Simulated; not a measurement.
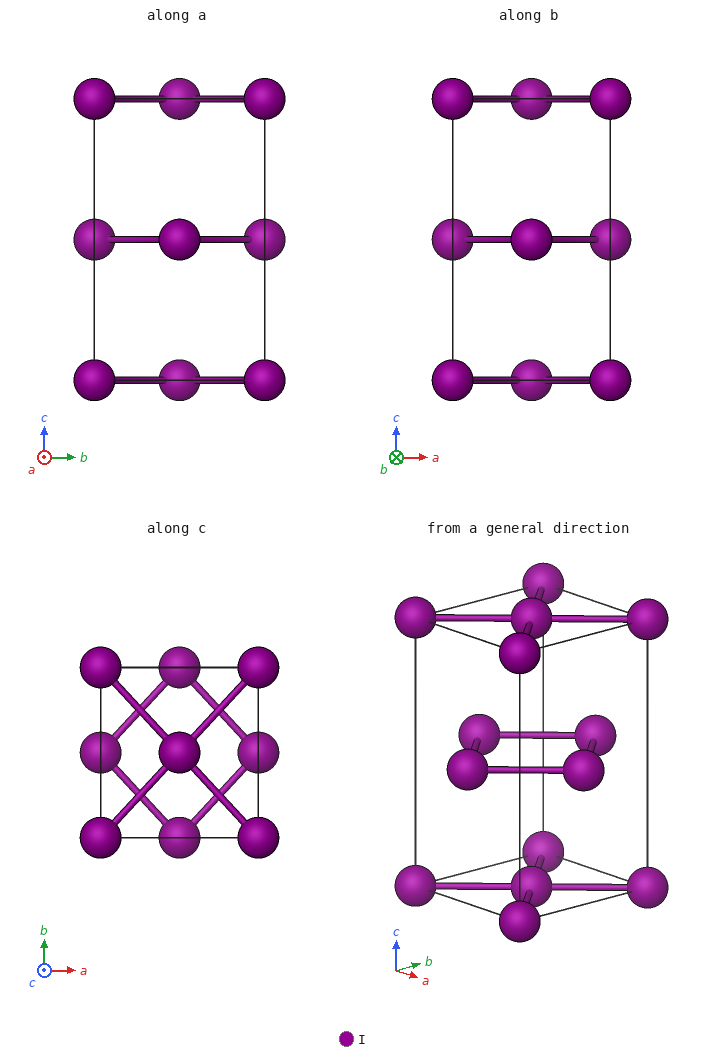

Crystal structure, ball-and-stick style, seen along the a axis, along the b axis, along the c axis and from a general direction. Lines trace the edges of the conventional unit cell.

Size of the cell: a = 4.384 Å, b = 4.731 Å, c = 7.820 Å, α = 90.00°, β = 90.00°, γ = 90.00°.

Treated as bonds: I–I up to 3.71 Å (cut-off distances).

> How many atoms count towards one cell?

4 (iodine), counting shared atoms by their share.

> To which lattice type does it belong?

Face-centred orthorhombic.

> Name the space group.

Fmmm (No. 69), with I on 4a.

> Describe the coordination of I.

Each I has four I in a square planar arrangement at about 3.2 Å.

> In how many dimensions do the bonds extend?

The contacts within bonding distance build I layers parallel to (001).

Its origin is a structure listed in the Materials Project. Earlier steps of the study may have refined or changed the cell and positions. It was set up as input for a calculation with the program.

Timing: the PBE single point behind this lasted 2.7 s of wall time on one thread (processor not recorded). Launch command: `dft run input.yaml --threads 1 --pin off --max-ram 1331MiB --backend cpu --events-out ev --progress --plain --runs-dir out`. The program was a development build.
